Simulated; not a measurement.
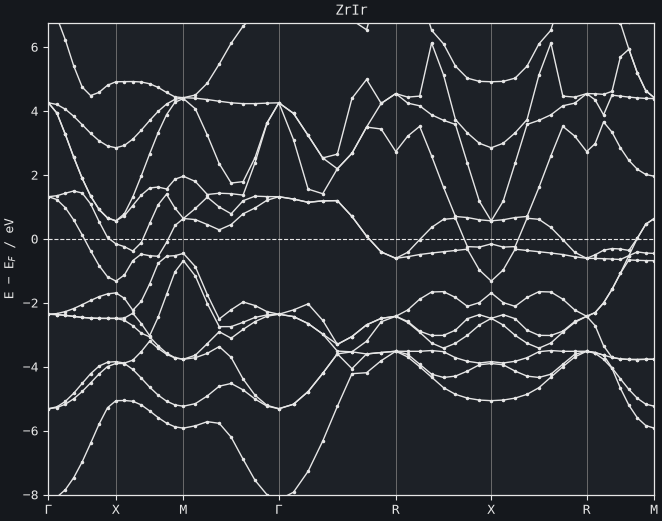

Band structure. Energies are counted from the Fermi level. The path runs straight from each named point to the next.

**What lattice type does the k path imply?**

A simple cubic lattice: the path Γ–X–M–Γ–R–X–R–M runs through the special points of its Brillouin zone.

System: ZrIr, space group Pm-3m (No. 221), 2 atoms in the cell.

```xyz
2
Lattice="3.3173 0.0000 0.0000 0.0000 3.3173 0.0000 0.0000 0.0000 3.3173" Properties=species:S:1:pos:R:3 pbc="T T T"
Zr    1.6587    1.6587    1.6587
Ir    0.0000    0.0000    0.0000
```

DFT, PBEsol, all-electron PAW with datasets made for the crystal, scalar-relativistic, no spin polarisation, 12×12×12 k mesh, 260 eV cutoff.

**Metal, semiconductor or insulator?**

A metal: 2 bands cross the Fermi level along this path.

**Which levels at M lie nearest to the Fermi level?**

At M the nearest levels lie 0.46 eV below and 0.64 eV above the Fermi level.

The cell is at −9 GPa in this functional. Spin-orbit coupling is left out, which matters for Ir.

Timing: the run behind this (2 atoms in its input) needed 11 s of wall time on one thread (processor not recorded). The program was a development build.
